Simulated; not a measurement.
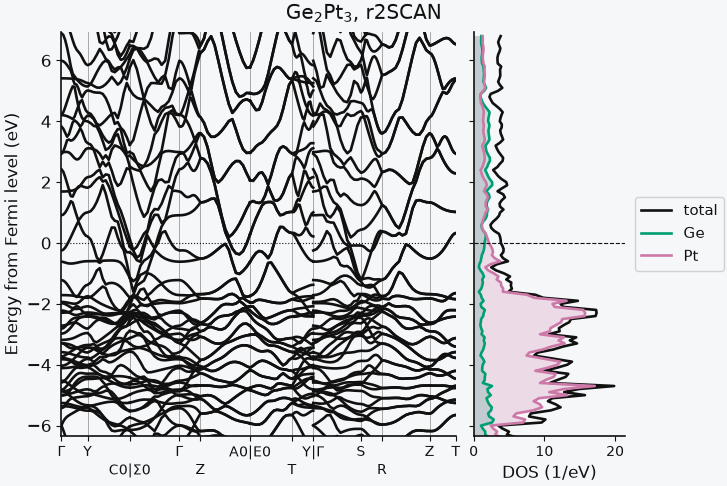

Band structure and density of states of Ge2Pt3, space group Cmcm (No. 63), 10 atoms in the cell. Level of theory: DFT r2SCAN, scalar-relativistic, plane waves, PAW, no spin polarisation, 12×12×6 k mesh, 500 eV cutoff. Energies are counted from the Fermi level. The partial curves are projected on Löwdin-orthogonalised atomic shells.

A metal: 5 bands cross the Fermi level along this path. At S the nearest levels lie 0.08 eV below and 0.44 eV above the Fermi level. The density of states at the Fermi level is about 3.9 per eV and cell (mean within 0.25 eV), or 0.39 per atom. By projected weight, the states within 0.3 eV of the Fermi level are Pt (60 %) and Ge (40 %).

Spin-orbit coupling is left out, which matters for Pt.

The r2SCAN single point behind this (10 atoms in its input) needed 3 min of wall time on 4 threads of Intel Xeon Platinum 8488C (Sapphire Rapids), with a peak memory of 4.7 GiB. The host was shared, and the program was a development build.
